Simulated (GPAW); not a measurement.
# TaTi (Cmmm) in GPAW: notebook

Runs on TaTi. Level: PBEsol. Tasks: relaxation of cell and atoms.

Program: GPAW 26.7.0. These are calculated values, not measurements. Logs are shortened: lines on timing, memory, paths and dates and some standing lists are left out, and cuts for length are marked. The log counts tension as positive stress, the text compression.

## (1) Starting point

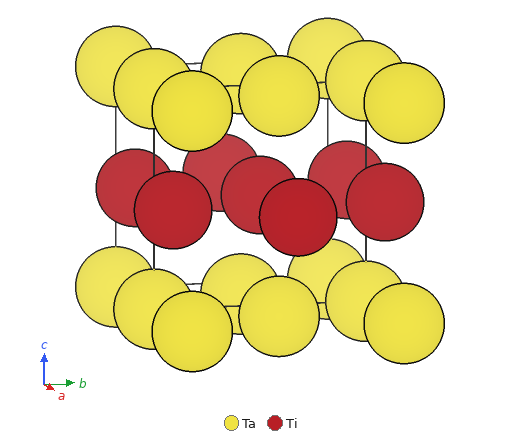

The structure, seen slightly off an axis (tantalum yellow, titanium red).

The cell comes from a database or a generator and needn't be the stable form of this composition.

## (2) Relaxation of cell and atoms, PBEsol, target pressure 20 GPa, at which the enthalpy is minimised

The input, run.py:

```python
from ase import Atoms
from ase.filters import FrechetCellFilter
from ase.io import write
from ase.optimize import BFGS
from ase.units import GPa
from gpaw import GPAW, PW, setup_paths

setup_paths.insert(0, '.')

atoms = Atoms(['Ta', 'Ti'],
              cell=[[1.632875675, -2.29749265, 0.0],
                    [1.632875675, 2.29749265, 0.0],
                    [0.0, 0.0, 4.68412869]],
              scaled_positions=[[0.0, 0.0, 0.0],
                                [0.5, 0.5, 0.5]],
              pbc=True)

calc = GPAW(mode=PW(600),
            xc='PBEsol',
            kpts={'size': (7, 7, 4), 'gamma': True},
            occupations={'name': 'fermi-dirac', 'width': 0.05},
            nbands=25,
            convergence={'density': 1e-05, 'forces': 0.0001},
            maxiter=150,
            txt='gpaw.txt')
atoms.calc = calc
opt = BFGS(FrechetCellFilter(atoms, scalar_pressure=20 * GPa), trajectory='relax.traj', logfile='-')
done = opt.run(fmax=0.02, steps=60)
calc.write('gs.gpw')
write('result.traj', atoms)
print('Converged:', done)
print('Cell:', atoms.cell.cellpar().round(4))
print('Volume:', round(atoms.get_volume(), 4))
print(atoms.get_scaled_positions().round(5))
```

Potentials or basis: PAW data sets generated in the run's folder for this functional, pw.

Launch:

```console
gpaw-setup -f PBEsol Ta Ti
OMP_NUM_THREADS=1 python run.py
```

gpaw.txt:

```text
__  _  _
 | _ |_)|_||  |
 |__||  | ||/\| - 26.7.0

Input parameters:
  mode=PW(ecut=600.0),
  convergence={'density': 1e-05, 'forces': 0.0001},
  kpts=MonkhorstPack(size=(7, 7, 4), gamma=True),
  maxiter=150,
  nbands=25,
  occupations=Occupations(name='fermi-dirac', width=0.05),
  xc=XC(name='PBEsol')

Diagonalizing LCAO Hamiltonian
Converting LCAO to pw mode

           Ti

       Ta

Atoms  # Å, Bohr magnetons
|   | symbol |        x |        y |        z |    initial magnetic moments |
|---|--------|----------|----------|----------|-----------------------------|
| 0 |     Ta | 0.000000 | 0.000000 | 0.000000 | ( 0.0000,  0.0000,  0.0000) |
| 1 |     Ti | 1.632876 | 0.000000 | 2.342064 | ( 0.0000,  0.0000,  0.0000) |

Unit cell  # Å
| periodic |        x |         y |        z |  lengths |     angles |
|----------|----------|-----------|----------|----------|------------|
|      yes | 1.632876 | -2.297493 | 0.000000 | 2.818644 |  90.000000 |
|      yes | 1.632876 |  2.297493 | 0.000000 | 2.818644 |  90.000000 |
|      yes | 0.000000 |  0.000000 | 4.684129 | 4.684129 | 109.195605 |

Number of symmetries: 8
Symmetry operations  # r_c * U_cc + t_c -> r_c
|   | kind |            matrix            |
|---|------|------------------------------|
| 0 |  E   |  1, 0, 0,  0, 1, 0,  0, 0, 1 |
| 1 |  σ   |  1, 0, 0,  0, 1, 0,  0, 0,-1 |
| 2 |  σ   |  0, 1, 0,  1, 0, 0,  0, 0, 1 |
| 3 |  C2  |  0, 1, 0,  1, 0, 0,  0, 0,-1 |
| 4 |  σ   |  0,-1, 0, -1, 0, 0,  0, 0, 1 |
| 5 |  C2  |  0,-1, 0, -1, 0, 0,  0, 0,-1 |
| 6 |  C2  | -1, 0, 0,  0,-1, 0,  0, 0, 1 |
| 7 |  i   | -1, 0, 0,  0,-1, 0,  0, 0,-1 |
[... 188 lines left out ...]
|         17 |        14.001 |     0.000 |
|         18 |        14.701 |     0.000 |
|        ... |               |           |
|         24 |        26.688 |     0.000 |

No gap
No difference between direct/indirect transitions

Stress tensor  # eV/Ang^3
|        x |        y |        z |
|----------|----------|----------|
| 0.025666 | 0.000000 | 0.000000 |
| 0.000000 | 0.017054 | 0.000000 |
| 0.000000 | 0.000000 | 0.034174 |

Forces  # eV/Ang
|       x |       y |       z |
|---------|---------|---------|
| 0.00000 | 0.00000 | 0.00000 |  # Ta   0
| 0.00000 | 0.00000 | 0.00000 |  # Ti   1

Interpolating wave functions to new cell

           Ti

       Ta

Atoms  # Å, Bohr magnetons
|   | symbol |        x |         y |        z |    initial magnetic moments |
|---|--------|----------|-----------|----------|-----------------------------|
| 0 |     Ta | 0.000000 |  0.000000 | 0.000000 | ( 0.0000,  0.0000,  0.0000) |
| 1 |     Ti | 1.602320 | -0.000000 | 2.295785 | ( 0.0000,  0.0000,  0.0000) |

Unit cell  # Å
| periodic |        x |         y |        z |  lengths |     angles |
|----------|----------|-----------|----------|----------|------------|
|      yes | 1.602320 | -2.256939 | 0.000000 | 2.767888 |  90.000000 |
|      yes | 1.602320 |  2.256939 | 0.000000 | 2.767888 |  90.000000 |
|      yes | 0.000000 |  0.000000 | 4.591569 | 4.591569 | 109.254089 |

Number of symmetries: 8
Symmetry operations  # r_c * U_cc + t_c -> r_c
|   | kind |            matrix            |
|---|------|------------------------------|
| 0 |  E   |  1, 0, 0,  0, 1, 0,  0, 0, 1 |
| 1 |  σ   |  1, 0, 0,  0, 1, 0,  0, 0,-1 |
| 2 |  σ   |  0, 1, 0,  1, 0, 0,  0, 0, 1 |
| 3 |  C2  |  0, 1, 0,  1, 0, 0,  0, 0,-1 |
| 4 |  σ   |  0,-1, 0, -1, 0, 0,  0, 0, 1 |
| 5 |  C2  |  0,-1, 0, -1, 0, 0,  0, 0,-1 |
| 6 |  C2  | -1, 0, 0,  0,-1, 0,  0, 0, 1 |
| 7 |  i   | -1, 0, 0,  0,-1, 0,  0, 0,-1 |
[... 211 lines left out ...]
           Ti

       Ta

Atoms  # Å, Bohr magnetons
|   | symbol |        x |         y |        z |    initial magnetic moments |
|---|--------|----------|-----------|----------|-----------------------------|
| 0 |     Ta | 0.000000 |  0.000000 | 0.000000 | ( 0.0000,  0.0000,  0.0000) |
| 1 |     Ti | 1.560436 | -0.000000 | 2.228080 | ( 0.0000,  0.0000,  0.0000) |

Unit cell  # Å
| periodic |        x |         y |        z |  lengths |     angles |
|----------|----------|-----------|----------|----------|------------|
|      yes | 1.560436 | -2.202782 | 0.000000 | 2.699483 |  90.000000 |
|      yes | 1.560436 |  2.202782 | 0.000000 | 2.699483 |  90.000000 |
|      yes | 0.000000 | -0.000000 | 4.456160 | 4.456160 | 109.373019 |

Number of symmetries: 8
Symmetry operations  # r_c * U_cc + t_c -> r_c
|   | kind |            matrix            |
|---|------|------------------------------|
| 0 |  E   |  1, 0, 0,  0, 1, 0,  0, 0, 1 |
| 1 |  σ   |  1, 0, 0,  0, 1, 0,  0, 0,-1 |
| 2 |  σ   |  0, 1, 0,  1, 0, 0,  0, 0, 1 |
| 3 |  C2  |  0, 1, 0,  1, 0, 0,  0, 0,-1 |
| 4 |  σ   |  0,-1, 0, -1, 0, 0,  0, 0, 1 |
| 5 |  C2  |  0,-1, 0, -1, 0, 0,  0, 0,-1 |
| 6 |  C2  | -1, 0, 0,  0,-1, 0,  0, 0, 1 |
| 7 |  i   | -1, 0, 0,  0,-1, 0,  0, 0,-1 |
[... 1148 lines left out ...]
Stress tensor  # eV/Ang^3
|         x |         y |         z |
|-----------|-----------|-----------|
| -0.120759 |  0.000000 |  0.000000 |
|  0.000000 | -0.107388 |  0.000000 |
|  0.000000 |  0.000000 | -0.108290 |

Forces  # eV/Ang
|        x |       y |       z |
|----------|---------|---------|
|  0.00000 | 0.00000 | 0.00000 |  # Ta   0
| -0.00000 | 0.00000 | 0.00000 |  # Ti   1

Interpolating wave functions to new cell

           Ti

       Ta

Atoms  # Å, Bohr magnetons
|   | symbol |        x |         y |         z |    initial magnetic moments |
|---|--------|----------|-----------|-----------|-----------------------------|
| 0 |     Ta | 0.000000 | -0.000000 | -0.000000 | ( 0.0000,  0.0000,  0.0000) |
| 1 |     Ti | 1.584821 | -0.000000 |  2.149888 | ( 0.0000,  0.0000,  0.0000) |
[... 215 lines left out ...]
Stress tensor  # eV/Ang^3
|         x |         y |         z |
|-----------|-----------|-----------|
| -0.134168 |  0.000000 |  0.000000 |
|  0.000000 | -0.119365 |  0.000000 |
|  0.000000 |  0.000000 | -0.125458 |

Forces  # eV/Ang
|        x |       y |       z |
|----------|---------|---------|
| -0.00000 | 0.00000 | 0.00000 |  # Ta   0
| -0.00000 | 0.00000 | 0.00000 |  # Ti   1

Interpolating wave functions to new cell

           Ti

       Ta

Atoms  # Å, Bohr magnetons
|   | symbol |         x |         y |         z |    initial magnetic moments |
|---|--------|-----------|-----------|-----------|-----------------------------|
| 0 |     Ta | -0.000000 | -0.000000 | -0.000000 | ( 0.0000,  0.0000,  0.0000) |
| 1 |     Ti |  1.586137 | -0.000000 |  2.149304 | ( 0.0000,  0.0000,  0.0000) |

Unit cell  # Å
| periodic |        x |         y |         z |  lengths |     angles |
|----------|----------|-----------|-----------|----------|------------|
|      yes | 1.586137 | -2.251216 | -0.000000 | 2.753870 |  90.000000 |
|      yes | 1.586137 |  2.251216 |  0.000000 | 2.753870 |  90.000000 |
|      yes | 0.000000 |  0.000000 |  4.298607 | 4.298607 | 109.665314 |

Number of symmetries: 8
Symmetry operations  # r_c * U_cc + t_c -> r_c
|   | kind |            matrix            |
|---|------|------------------------------|
| 0 |  E   |  1, 0, 0,  0, 1, 0,  0, 0, 1 |
| 1 |  σ   |  1, 0, 0,  0, 1, 0,  0, 0,-1 |
| 2 |  σ   |  0, 1, 0,  1, 0, 0,  0, 0, 1 |
| 3 |  C2  |  0, 1, 0,  1, 0, 0,  0, 0,-1 |
| 4 |  σ   |  0,-1, 0, -1, 0, 0,  0, 0, 1 |
| 5 |  C2  |  0,-1, 0, -1, 0, 0,  0, 0,-1 |
| 6 |  C2  | -1, 0, 0,  0,-1, 0,  0, 0, 1 |
| 7 |  i   | -1, 0, 0,  0,-1, 0,  0, 0,-1 |
[... 193 lines left out ...]
Stress tensor  # eV/Ang^3
|         x |         y |         z |
|-----------|-----------|-----------|
| -0.134612 |  0.000000 |  0.000000 |
|  0.000000 | -0.121124 |  0.000000 |
|  0.000000 |  0.000000 | -0.126174 |

Forces  # eV/Ang
|        x |       y |       z |
|----------|---------|---------|
|  0.00000 | 0.00000 | 0.00000 |  # Ta   0
| -0.00000 | 0.00000 | 0.00000 |  # Ti   1

Interpolating wave functions to new cell

           Ti

       Ta

Atoms  # Å, Bohr magnetons
|   | symbol |         x |         y |         z |    initial magnetic moments |
|---|--------|-----------|-----------|-----------|-----------------------------|
| 0 |     Ta | -0.000000 | -0.000000 | -0.000000 | ( 0.0000,  0.0000,  0.0000) |
| 1 |     Ti |  1.604917 | -0.000000 |  2.137593 | ( 0.0000,  0.0000,  0.0000) |

Unit cell  # Å
| periodic |        x |         y |         z |  lengths |     angles |
|----------|----------|-----------|-----------|----------|------------|
|      yes | 1.604917 | -2.233859 | -0.000000 | 2.750616 |  90.000000 |
|      yes | 1.604917 |  2.233859 |  0.000000 | 2.750616 |  90.000000 |
|      yes | 0.000000 |  0.000000 |  4.275186 | 4.275186 | 108.609269 |

Number of symmetries: 8
Symmetry operations  # r_c * U_cc + t_c -> r_c
|   | kind |            matrix            |
|---|------|------------------------------|
| 0 |  E   |  1, 0, 0,  0, 1, 0,  0, 0, 1 |
| 1 |  σ   |  1, 0, 0,  0, 1, 0,  0, 0,-1 |
| 2 |  σ   |  0, 1, 0,  1, 0, 0,  0, 0, 1 |
| 3 |  C2  |  0, 1, 0,  1, 0, 0,  0, 0,-1 |
| 4 |  σ   |  0,-1, 0, -1, 0, 0,  0, 0, 1 |
| 5 |  C2  |  0,-1, 0, -1, 0, 0,  0, 0,-1 |
| 6 |  C2  | -1, 0, 0,  0,-1, 0,  0, 0, 1 |
| 7 |  i   | -1, 0, 0,  0,-1, 0,  0, 0,-1 |
[... 445 lines left out ...]
           Ti

       Ta

Atoms  # Å, Bohr magnetons
|   | symbol |        x |         y |        z |    initial magnetic moments |
|---|--------|----------|-----------|----------|-----------------------------|
| 0 |     Ta | 0.000000 | -0.000000 | 0.000000 | ( 0.0000,  0.0000,  0.0000) |
| 1 |     Ti | 1.608295 | -0.000000 | 2.141832 | ( 0.0000,  0.0000,  0.0000) |

Unit cell  # Å
| periodic |        x |         y |         z |  lengths |     angles |
|----------|----------|-----------|-----------|----------|------------|
|      yes | 1.608295 | -2.231550 |  0.000000 | 2.750714 |  90.000000 |
|      yes | 1.608295 |  2.231550 | -0.000000 | 2.750714 |  90.000000 |
|      yes | 0.000000 | -0.000000 |  4.283664 | 4.283664 | 108.438842 |

Number of symmetries: 8
Symmetry operations  # r_c * U_cc + t_c -> r_c
|   | kind |            matrix            |
|---|------|------------------------------|
| 0 |  E   |  1, 0, 0,  0, 1, 0,  0, 0, 1 |
| 1 |  σ   |  1, 0, 0,  0, 1, 0,  0, 0,-1 |
| 2 |  σ   |  0, 1, 0,  1, 0, 0,  0, 0, 1 |
| 3 |  C2  |  0, 1, 0,  1, 0, 0,  0, 0,-1 |
| 4 |  σ   |  0,-1, 0, -1, 0, 0,  0, 0, 1 |
| 5 |  C2  |  0,-1, 0, -1, 0, 0,  0, 0,-1 |
| 6 |  C2  | -1, 0, 0,  0,-1, 0,  0, 0, 1 |
| 7 |  i   | -1, 0, 0,  0,-1, 0,  0, 0,-1 |
[... 192 lines left out ...]
Stress tensor  # eV/Ang^3
|         x |         y |         z |
|-----------|-----------|-----------|
| -0.124811 |  0.000000 |  0.000000 |
|  0.000000 | -0.124860 |  0.000000 |
|  0.000000 |  0.000000 | -0.124882 |

Forces  # eV/Ang
|        x |       y |       z |
|----------|---------|---------|
| -0.00000 | 0.00000 | 0.00000 |  # Ta   0
|  0.00000 | 0.00000 | 0.00000 |  # Ti   1

# Writing to gs.gpw (mode='')
```

Wall time 90 s (1 thread of AMD EPYC 9R45 (Zen 5), shared host); peak memory 0.37 GiB.

Results:

| Item | Value |
| --- | --- |
| Free energy | -17.4465 eV |
| Relaxed volume | 15.37 Å³/atom |
| Relaxed cell | a = 2.751 Å, b = 2.751 Å, c = 4.284 Å, α = 90.00°, β = 90.00°, γ = 108.44° |
| Space group after relaxing (to 0.05 Å) | Cmmm (No. 65) |
| Energy change on relaxing (the enthalpy is what falls) | +87.9 meV/atom |
| Ionic steps | 12 |
| Pressure after relaxing | 20.0 GPa |
| Band gap on the k mesh | none (metal or under the smearing width) |

The path:
```csv
step,energy change (eV),largest force (eV/Å),pressure (GPa),volume (Å³)
1,0.0000,0.0000,-4.11,35.15
2,0.0083,0.0000,5.04,33.21
3,0.2173,0.0000,21.11,30.63
4,0.1985,0.0000,20.13,30.77
5,0.1679,0.0000,18.58,30.97
6,0.1277,0.0000,16.75,31.21
7,0.1464,0.0000,17.97,31.03
8,0.1832,0.0000,20.24,30.72
9,0.1855,0.0000,20.40,30.70
10,0.1882,0.0000,20.71,30.65
11,0.1793,0.0000,20.21,30.72
12,0.1758,0.0000,20.00,30.75
```

Final structure:
```xyz
2
Lattice="1.6083 -2.2316 0.0000 1.6083 2.2316 0.0000 0.0000 0.0000 4.2837" Properties=species:S:1:pos:R:3 pbc="T T T"
Ta    0.0000    0.0000    0.0000
Ti    1.6083    0.0000    2.1418
```

Caveat: later steps reuse the first step's grids.

## (3) Relaxation of cell and atoms, PBEsol, target pressure 30 GPa, at which the enthalpy is minimised

Changes to run.py since step 2:

```diff
@@ -26,3 +26,3 @@
 atoms.calc = calc
-opt = BFGS(FrechetCellFilter(atoms, scalar_pressure=20 * GPa), trajectory='relax.traj', logfile='-')
+opt = BFGS(FrechetCellFilter(atoms, scalar_pressure=30 * GPa), trajectory='relax.traj', logfile='-')
 done = opt.run(fmax=0.02, steps=60)
```

Potentials or basis: PAW data sets generated in the run's folder for this functional, pw.

Launch:

```console
gpaw-setup -f PBEsol Ta Ti
OMP_NUM_THREADS=1 python run.py
```

gpaw.txt:

```text
__  _  _
 | _ |_)|_||  |
 |__||  | ||/\| - 26.7.0

Input parameters:
  mode=PW(ecut=600.0),
  convergence={'density': 1e-05, 'forces': 0.0001},
  kpts=MonkhorstPack(size=(7, 7, 4), gamma=True),
  maxiter=150,
  nbands=25,
  occupations=Occupations(name='fermi-dirac', width=0.05),
  xc=XC(name='PBEsol')

Diagonalizing LCAO Hamiltonian
Converting LCAO to pw mode

           Ti

       Ta

Atoms  # Å, Bohr magnetons
|   | symbol |        x |        y |        z |    initial magnetic moments |
|---|--------|----------|----------|----------|-----------------------------|
| 0 |     Ta | 0.000000 | 0.000000 | 0.000000 | ( 0.0000,  0.0000,  0.0000) |
| 1 |     Ti | 1.632876 | 0.000000 | 2.342064 | ( 0.0000,  0.0000,  0.0000) |

Unit cell  # Å
| periodic |        x |         y |        z |  lengths |     angles |
|----------|----------|-----------|----------|----------|------------|
|      yes | 1.632876 | -2.297493 | 0.000000 | 2.818644 |  90.000000 |
|      yes | 1.632876 |  2.297493 | 0.000000 | 2.818644 |  90.000000 |
|      yes | 0.000000 |  0.000000 | 4.684129 | 4.684129 | 109.195605 |
[... 2119 lines left out ...]
|  0.000000 | -0.183335 | -0.000000 |
|  0.000000 | -0.000000 | -0.188183 |

Forces  # eV/Ang
|       x |        y |       z |
|---------|----------|---------|
| 0.00000 | -0.00000 | 0.00000 |  # Ta   0
| 0.00000 |  0.00000 | 0.00000 |  # Ti   1

Interpolating wave functions to new cell

           Ti
[... 638 lines left out ...]
SCF iterations
|iter     | |      energy | eigst |  dens |force |
|---------|-|-------------|-------|-------|------|
|iter:   1| |  -17.235432 | -1.97 |       |      |
|iter:   2| |  -17.235384 | -4.69 | -2.68 |      |
|iter:   3| |  -17.234979c| -4.68 | -2.71 |      |
|iter:   4| |  -17.235500c| -5.32 | -3.27 |      |
|iter:   5| |  -17.234993c| -5.52 | -2.79 |      |
|iter:   6| |  -17.234990c| -7.04 | -3.89 |      |
|iter:   7| |  -17.234991c| -7.45c| -4.45 |      |
|iter:   8| |  -17.234991c| -8.17c| -5.02c|      |
|iter:   9| |  -17.234991c| -9.04c| -5.71c| -infc|

Converged in 9 steps
Energy contributions relative to reference atoms: (reference = -447243.887957)

Energy contributions:
  Kinetic:          36.545110
  Coulomb:         -30.668857
  Zero:             -0.294584
  External:          0.000000
  Xc:              -22.804408
  Entropy:          -0.024504
  Spinorbit:         0.000000
  ----------------------------
  Free energy:     -17.247243
  Extrapolated:    -17.234991
[... 274 lines left out ...]
Forces  # eV/Ang
|       x |       y |       z |
|---------|---------|---------|
| 0.00000 | 0.00000 | 0.00000 |  # Ta   0
| 0.00000 | 0.00000 | 0.00000 |  # Ti   1

# Writing to gs.gpw (mode='')
```

Run time: 90 s. Hardware: 1 thread of AMD EPYC 9R45 (Zen 5), shared host; peak memory 0.29 GiB.

Results:

| Quantity | Value |
| --- | --- |
| Free energy | -17.2503 eV |
| Relaxed volume | 14.76 Å³/atom |
| Relaxed cell | a = 2.714 Å, b = 2.714 Å, c = 4.220 Å, α = 90.00°, β = 90.00°, γ = 108.36° |
| Space group after relaxing (to 0.05 Å) | Cmmm (No. 65) |
| Energy change on relaxing (the enthalpy is what falls) | +186.3 meV/atom |
| Ionic steps | 13 |
| Pressure after relaxing | 30.0 GPa |
| Band gap on the k mesh | none (metal or under the smearing width) |

The path:
```csv
step,energy change (eV),largest force (eV/Å),pressure (GPa),volume (Å³)
1,0.0000,0.0000,-4.11,35.15
2,0.0450,0.0000,9.35,32.44
3,0.4414,0.0000,31.71,29.30
4,0.4030,0.0000,30.12,29.48
5,0.3677,0.0000,28.74,29.65
6,0.2918,0.0000,25.85,30.00
7,0.3287,0.0000,27.59,29.78
8,0.3808,0.0000,30.12,29.49
9,0.3848,0.0000,30.35,29.46
10,0.3873,0.0000,30.59,29.44
11,0.3820,0.0000,30.42,29.47
12,0.3756,0.0000,30.16,29.50
13,0.3726,0.0000,30.02,29.51
```

Final structure:
```
CELL_PARAMETERS angstrom
1.58852 -2.20104 0.00000
1.58852 2.20104 0.00000
0.00000 0.00000 4.22032
ATOMIC_POSITIONS crystal
Ta 0.00000 0.00000 0.00000
Ti 0.50000 0.50000 0.50000
```

Caveat: later steps reuse the first step's grids; the volume moved by over 15 % at a fixed basis, so the end points are rough.

## (4) For comparison

An earlier run on the cell as given: functional PBEsol; potentials or basis PAW data sets generated in the run's folder for this functional; cutoff 600 eV; basis pw; k mesh 10 × 10 × 6; occupations fermi-dirac, width 0.05 eV; no spin polarisation.

* Pressure: -4.4 GPa
* Band gap on the k mesh: none (metal or under the smearing width)

## (5) The runs side by side

| task | cell | k mesh | optimizer | fmax | max steps | target pressure | convergence | gap on the mesh (eV) | pressure (GPa) |
| --- | --- | --- | --- | --- | --- | --- | --- | --- | --- |
| relaxation of cell and atoms | relaxed to 20 GPa | 7 × 7 × 4 | BFGS | 0.02 eV/Å | 60 | 20 GPa | density=1e-05 forces=0.0001 | none | 20.0 |
| relaxation of cell and atoms | relaxed to 30 GPa | 7 × 7 × 4 | BFGS | 0.02 eV/Å | 60 | 30 GPa | density=1e-05 forces=0.0001 | none | 30.0 |
| single point | as given | 10 × 10 × 6 | - | - | - | - | - | none | -4.4 |

Alike in all rows: level PBEsol; potentials or basis PAW data sets generated in the run's folder for this functional, pw; no spin polarisation; cutoff (eV) 600; smearing fermi-dirac 0.05 eV.

Caveats: later steps reuse the first step's grids (some runs); the volume moved by over 15 % at a fixed basis, so the end points are rough (some runs).

Total energies depend on the potentials used, so only differences within one code and one set of settings carry meaning.
